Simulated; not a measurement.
```
Zr Se S
1.0
     3.75002    0.00000    0.00000
    -1.87501    3.24762    0.00000
     0.00000    0.00000    6.23482
Zr Se S
1 1 1
Direct
  0.00000 0.00000 0.01251
  0.66667 0.33333 0.75338
  0.33333 0.66667 0.23411
```

Space group P3m1; the calculation finds a residual pressure of about −2 GPa at this fixed cell. The cell comes from a database of computed structures, not from a measurement.

All numbers below come from DFT PBEsol, scalar-relativistic, plane waves, PAW.

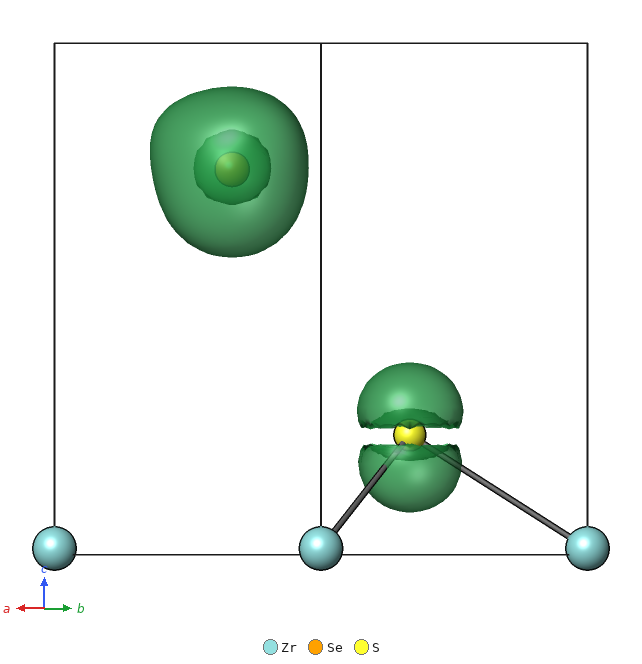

ZrSeS. Density of the Kohn–Sham states from −0.6 to 0.0 eV about the valence-band maximum (the top of the valence band), scaled to one electron a cell: green surface at 0.05 1/Å³, in the conventional cell seen along [110].

Core electrons are frozen (PAW), so the fields are smoothed inside the atomic spheres.

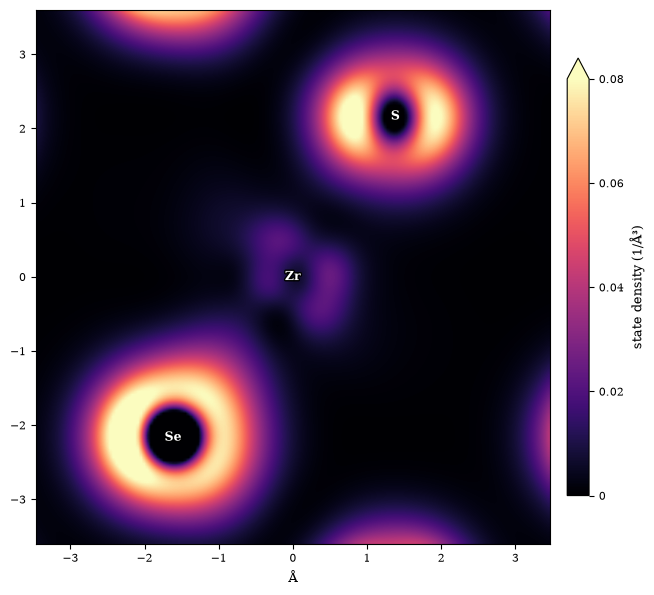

The same field as a map on the (110) plane of the conventional cell.

Which atoms and orbitals make up these states?

Answer. Löwdin projections on the PAW files' atomic orbitals give Se 4p (55 %), S 3p (35 %) and Zr 4d (10 %).
In space (atomic cells sized by Bader volumes) the density divides as Se about 60 %, S about 35 % and Zr about 10 %.

Timing: of two timed runs behind this (inputs of 3 atoms), the shorter took 31 s of wall time and the longer 65 s, on one thread of Arm Neoverse N1. Launch command: `dft run input.yaml --threads 1 --pin off --max-ram 2560MiB --backend cpu --events-out ev --progress --plain --runs-dir out`. The hosts were shared, and the program was a development build.
